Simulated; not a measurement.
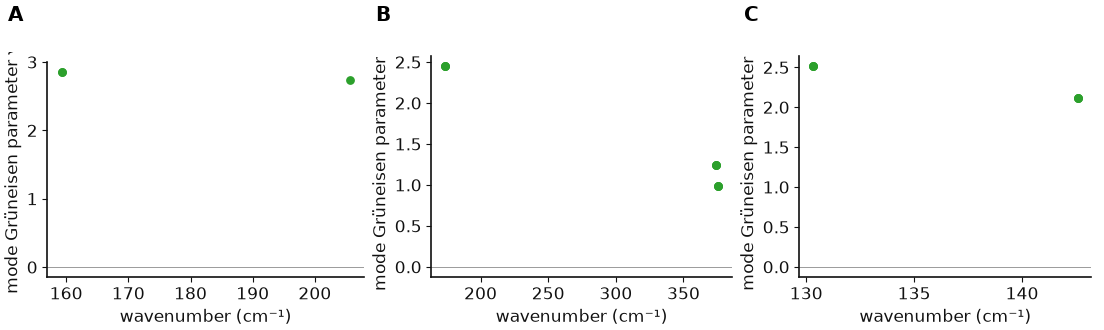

Each panel shows the mode Grüneisen parameters against frequency for one of these solids: Li₃Au, Fm-3m (No. 225), 15.0 Å³/atom; Sn₂Pt, Fm-3m (No. 225), 22.4 Å³/atom; ZnPt, P4/mmm (No. 123), 14.0 Å³/atom.

Method: mode Grüneisen parameters, minus d ln(frequency) over d ln(volume), from cells at 0.98 and 1.02 times the rest volume with shape and atoms relaxed, modes matched by rank; plane waves with PAW datasets, Γ-centred k mesh. Level: PBEsol, no spin polarisation.

Question: Which panel belongs to which solid?

Answer: A is ZnPt (modes from 159.3 to 205.6 cm⁻¹); B is Li₃Au (modes from 173.8 to 375.8 cm⁻¹); C is Sn₂Pt (modes from 130.3 to 142.6 cm⁻¹).

For Li₃Au, limits of the calculation: metal sensitive to the k mesh.

For Sn₂Pt, limits of the calculation: metal sensitive to the k mesh.

For ZnPt, limits of the calculation: metal sensitive to the k mesh.

Time and hardware: 18 timed runs behind this took 3.9 s to 1.9 min of wall time each (median 50 s), on one thread of various Arm Neoverse processors. The hosts were shared with other jobs. The program was a development build.
